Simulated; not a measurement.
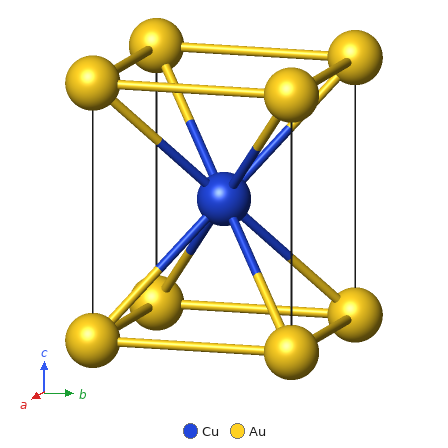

System: CuAu, space group P4/mmm (No. 123). The picture shows the conventional cell.

Structure:
```
Cu Au
1.0
     2.85070    0.00000    0.00000
     0.00000    2.85070    0.00000
     0.00000    0.00000    3.58161
Cu Au
1 1
Direct
  0.50000 0.50000 0.50000
  0.00000 0.00000 0.00000
```

How it was computed, with an electronic-structure code: periodic Kohn-Sham DFT of a crystal at fixed atoms, scaled to the stated factor times the given cell; pressure positive in compression. Level: r2SCAN, no spin-orbit coupling.

- method: all-electron LAPW
- relativity: scalar
- k mesh: 12×12×9
- occupations: Fermi–Dirac
- smearing width: 0.05 eV
- basis error target: 0.5 (meV/atom)
- nucleus: Gaussian

V(given) is 14.55 Å³/atom.

Describe the result: the pressure against V/V(given). The V/V(given) takes the values 0.950, 0.975, 1.000, 1.025, 1.050.

The pressure falls from 9.0 GPa at V/V(given) 0.950 to −6.8 GPa at 1.050, and changes sign near 0.999. The volume at zero pressure from a fit of the pressures is 14.5 Å³/atom. The bulk modulus from that fit is 158 GPa.

```
V/V(given)  pressure (GPa)
     0.950             9.0
     0.975             4.1
     1.000            -0.2
     1.025            -3.8
     1.050            -6.8
```

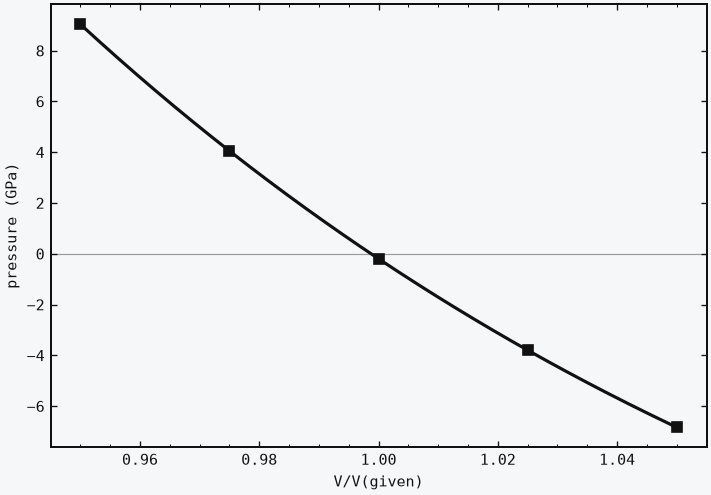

Limits of the calculation: no spin-orbit coupling on heavy atoms; the atomic fractions, and in a volume scan the shape, are frozen while scaling, which makes layered, chain and framework solids too stiff.

Time and hardware: 5 timed runs behind this (inputs of 2 atoms) needed 76 to 90 s of wall time each (median 87 s), on one thread (processor not recorded). Launch command: `dft run input.yaml --threads 1 --pin off --max-ram 2048MiB --backend cpu --events-out ev --progress --plain --runs-dir out`. The program was a development build.
